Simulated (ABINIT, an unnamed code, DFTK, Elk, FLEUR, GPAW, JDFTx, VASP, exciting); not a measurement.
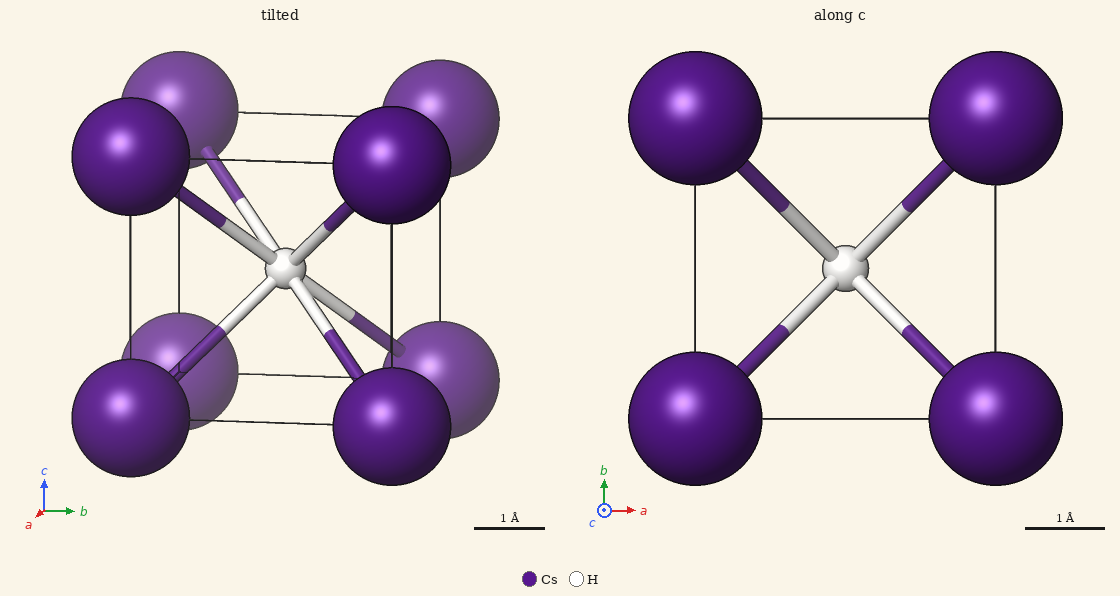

CsH, caesium chloride (CsCl, B2) type, space group Pm-3m (No. 221), a = 3.818 Å, b = 3.818 Å, c = 3.818 Å, α = 90.00°, β = 90.00°, γ = 90.00°. Structure drawing (ball-and-stick), viewed slightly off an axis and along the c axis. The conventional unit cell is drawn as a box. The cell is a structure listed in the Materials Project. It needn't be the stable form of this composition.

One fixed geometry in nine programs or potential sets. Alike in all runs: functional PBE; k mesh 7 × 7 × 7 on the run's cell of 2 atoms; occupations fermi-dirac, width 0.05 eV; no spin polarisation; no spin-orbit coupling. A dash marks a pressure that wasn't computed or isn't reliable.

```tsv
program	gap (eV)	pressure (GPa)
DFTK (PseudoDojo 0.4.1 standard)	?	?
ABINIT (JTH PAW PBE v2.0)	3.05	0.5
exciting (all-electron)	3.08	-
FLEUR (all-electron)	3.08	-
Elk (all-electron)	3.07	-
JDFTx (PseudoDojo 0.5 standard)	3.07	0.3
unnamed-code LAPW (all-electron)	3.07	0.4
GPAW (PAW data 1.2.1)	3.06	0.4
VASP (PBE potentials, release 64 Cs_sv, H)	3.05	0.4
```

**What does DFTK (PseudoDojo 0.4.1 standard) give?**

A gap of 3.07 eV and a pressure of 0.3 GPa. The other rows span 3.05 to 3.08 eV and 0.3 to 0.5 GPa.

**Is this cell larger or smaller than the equilibrium cell of this functional?**

Smaller: all pressures given are positive (0.3 to 0.5 GPa), so its volume would grow, if only a little in a stiff crystal.

Gaps are the least found on the k-mesh; a mesh with odd divisions misses some points on the zone boundary, so where the band edges lie there the true gap is smaller. Plane-wave pressures hold the error of each finite cutoff.

Notes on single rows: exciting (all-electron): this treatment of relativity tilts energy against volume in heavier elements, by up to 2 % in the volume; JDFTx (PseudoDojo 0.5 standard): the empty levels aren't tightly converged.

How long it took:

- DFTK: on 1 thread of an Intel Xeon Platinum 8488C (Sapphire Rapids), started by `julia --threads=1 run.jl`.
- ABINIT: on 1 thread of an AMD EPYC 9R45 (Zen 5), started by `abinit run.abi > log 2>&1`.
- exciting: on 1 thread of an Arm Neoverse V2, started by `OMP_NUM_THREADS=1 exciting_smp`.
- FLEUR: on 1 thread of an AMD EPYC 9R14 (Zen 4), started by `inpgen -f crystal.txt -profile fastHighL; fleur_MPI`.
- Elk: on 4 threads of an Arm Neoverse V1, started by `OMP_NUM_THREADS=4 elk`.
- JDFTx: on 1 thread of an Arm Neoverse N1, started by `jdftx -c 1 -i CsH.in -o CsH.out`.
- unnamed code: 2.5 s of wall time on 1 thread of an Intel Xeon Platinum 8375C (Ice Lake), started by `dft run input.yaml --threads 1 --pin off --max-ram 2560MiB --backend cpu --events-out ev --progress --plain --runs-dir out`.
- GPAW: on 1 thread of an Intel Xeon 6975P-C (Granite Rapids), started by `OMP_NUM_THREADS=1 python run.py`.
- VASP: on 1 core of an Intel Xeon 6975P-C (Granite Rapids), started by `mpirun -np 1 vasp_std > vasp.out`.

Each time is that of a single run on a host shared with other jobs, which can slow it. A run may also have computed things that aren't shown. The unnamed code was a development build.
